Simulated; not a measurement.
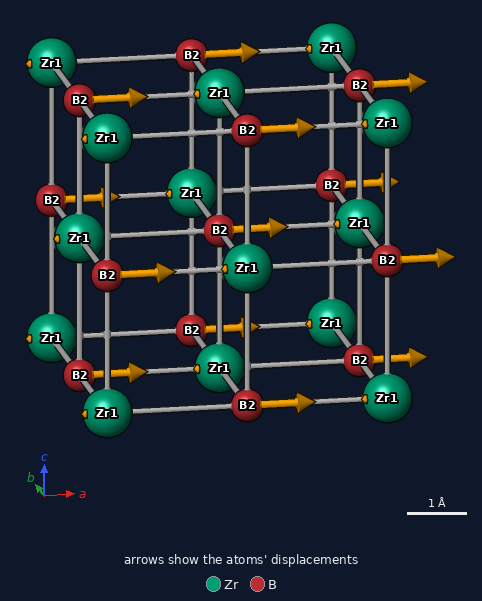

The lowest optical mode of crystalline ZrB, space group Fm-3m (No. 225), at the zone centre. The orange arrows give the relative displacements of the atoms. The picture is a ball-and-stick view of the conventional cell (4 times the calculation's cell), seen slightly off an axis. Lengths and directions refer to the drawn axes.

All numbers below come from an electronic-structure code, DFT PBE, scalar-relativistic, plane waves, PAW.

Input file:
```yaml
crystal:
  lattice:
    - [0.0, 2.4532548558, 2.4532548558]
    - [2.4532548558, 0.0, 2.4532548558]
    - [2.4532548558, 2.4532548558, 0.0]
  atoms:
    - { symbol: Zr, position: [0.0, 0.0, 0.0] }
    - { symbol: B, position: [0.5, 0.5, 0.5] }
basis:
  ecutwfc: 420
kpoints:
  mp_grid: { grid: [14, 14, 14] }
hamiltonian:
  xc: pbe
scf:
  occupations: { method: fermi_dirac, width: 0.15 }
output:
  eigenvalues: true
phonons:
  method: dfpt
  eigenvectors: true
```

Launched with:
```bash
dft run input.yaml --threads 1 --pin off --max-ram 3072MiB --backend cpu --events-out ev --progress --plain --runs-dir out
```

The frequencies depend somewhat on the k-mesh and the smearing.

Question: Is the structure stable against all modes at this point?

Answer: Yes: this softest mode has a real frequency, and so have all others here. That speaks for this wave vector alone: the rest of the zone isn't judged here. This is the T₁u mode (triply degenerate; one member of the set is drawn) at 12.8 THz, the only optical level, infrared-active by symmetry. The B sublattice moves against the Zr sublattice, along a; it stretches short B–Zr bonds (2.45 Å); the kinetic energy is shared as B 89 %, Zr 11 %. In this calculation the crystal has no gap, so free carriers would screen its infrared response.

A run of the PBE phonon calculation behind this took 21 s of wall time on one thread of Intel Xeon Platinum 8488C (Sapphire Rapids), with a peak memory of 0.6 GiB. The host was shared with other jobs. The program was a development build.
